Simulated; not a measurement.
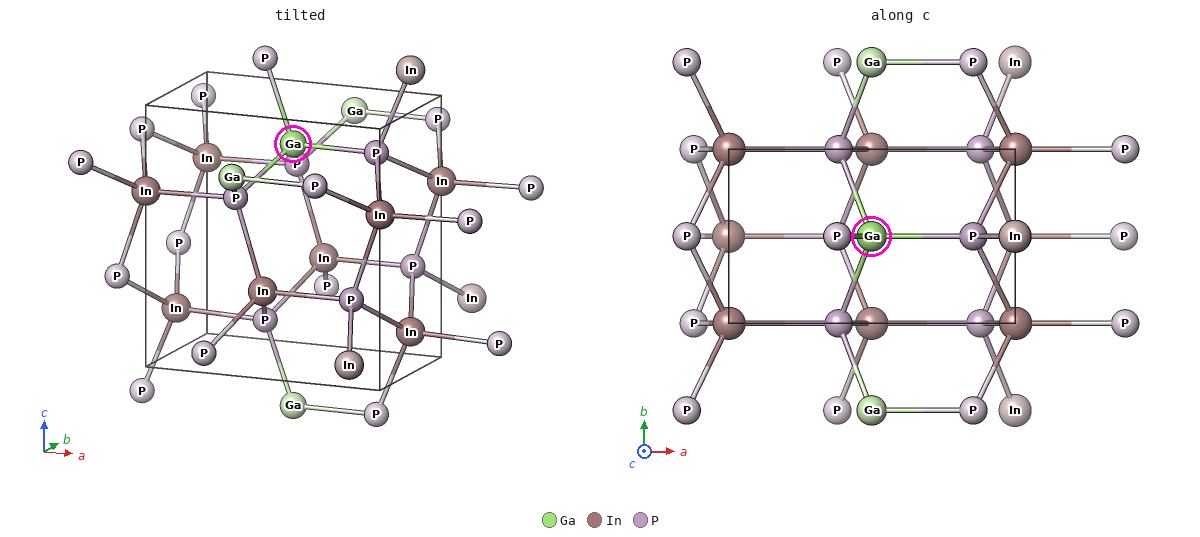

A ball-and-stick picture of a crystal structure, seen slightly off an axis and along the c axis. One conventional unit cell is framed, with atoms on its boundary repeated. Atoms of adjacent cells appear where they bond to atoms in the box, in fainter colours.

Unit-cell dimensions: a = 6.69 Å, b = 4.06 Å, c = 7.06 Å, α = 90.00°, β = 90.01°, γ = 90.00°.

Bonding distances used: Ga–P up to 2.98 Å, In–P up to 3.19 Å (cut-off distances).

Question: Formula?

Answer: In3GaP4. The cell holds 3 In, 1 Ga, 4 P, counting shared atoms by their share.

Question: Look at the ringed atom: what is it and what does it bond to?

Answer: It is the only gallium atom in the cell, bonded to four P in a tetrahedral arrangement at about 2.4 Å.

Question: Space group?

Answer: Pm (No. 6).

Question: What lies around In?

Answer: Four P in a tetrahedral arrangement at about 2.5 to 2.6 Å.

Provenance: a structure listed in the Materials Project, with elements exchanged, so it need not be a known form of the compound. The geometry was optimised with the program, DFT PBEsol, scalar-relativistic, plane waves, PAW.

Timing: the PBEsol cell relaxation behind this (8 atoms in its input) took 3.5 min of wall time on one thread of Intel Xeon Platinum 8259CL (Skylake/Cascade Lake), with a peak memory of 0.67 GiB. Command: `dft run input.yaml --threads 1 --pin off --max-ram 2560MiB --backend cpu --events-out ev --progress --plain --runs-dir out`. The host was shared, and the program was a development build.
